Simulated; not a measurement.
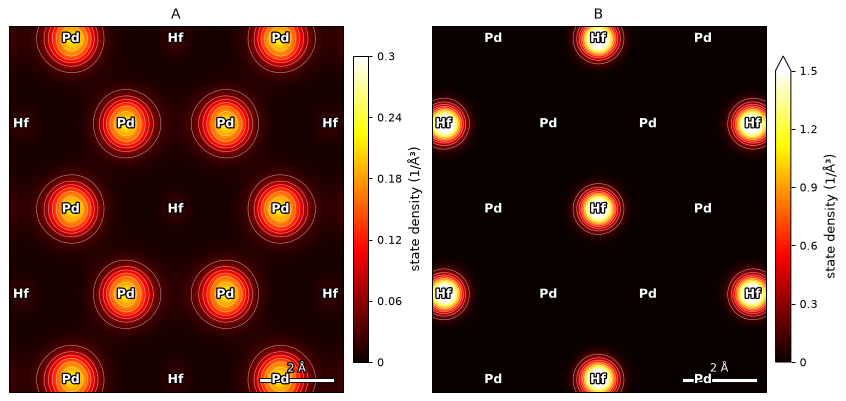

HfPd$_{2}$: densities of the states in two energy windows, on the (11̄0) plane of the conventional cell.

Space group I4/mmm; the calculation finds a residual pressure of about 4 GPa at this fixed cell. The cell comes from a database of computed structures, not from a measurement.

Level of theory: DFT PBE, scalar-relativistic, plane waves, PAW.

In a PAW calculation such maps are meaningful between the atoms, not at the nuclei.

Match the panels to the energy ranges (zero at the Fermi level): −12.05 to −11.94 eV and −5.0 to −2.5 eV.

Panel A: −5.0 to −2.5 eV, the middle third of the occupied valence band, mainly Pd 4d (85 %) and Hf 5d (10 %).
Panel B: −12.05 to −11.94 eV, a separate group of bands, mainly Hf 4f (over 95 %).
The characters are Löwdin shares on a minimal set of atomic orbitals.

The run took 15 s on 1 thread of Arm Neoverse N1, on a shared host, peak memory 0.41 GiB.
